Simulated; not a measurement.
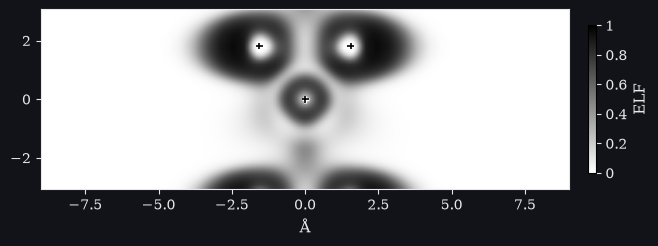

The ELF on a plane through atoms (crosses mark nuclei in the plane).

Level of theory: DFT PBEsol, scalar-relativistic, plane waves, PAW.

Candidates:
A. MoS₂, a = 3.14 Å, b = 3.14 Å, c = 17.34 Å, α = 90.00°, β = 90.00°, γ = 120.00°. Space group P-6m2; a cell that goes back to a database of computed crystals (as listed there, or changed since), not necessarily the ambient phase; computed without spin polarisation.
B. InGaP₂, a = 4.05 Å, b = 7.04 Å, c = 10.73 Å, α = 77.42°, β = 79.11°, γ = 73.25°. Space group R3m; a cell that goes back to a database of computed crystals (as listed there, or changed since), not necessarily the ambient phase; computed pressure about −3 GPa in this cell.

Q: Which candidate gave the map?

A: Candidate A: MoS₂ on the (110) plane of the conventional cell, which holds Mo and S. Mo–S (2.39 Å): the ELF peaks at about 0.85 in the valence shell of S, 0.8 Å from its nucleus, and is about 0.45 at the midpoint.

Wall times: PBEsol cell relaxation (3 atoms), 41 s on one thread of AMD EPYC 7R43 (Zen 3); PBEsol single point (12 atoms), 2.3 min on 2 threads of Arm Neoverse V1. This isn't a like-for-like benchmark. The hosts were shared with other jobs. The program was a development build.
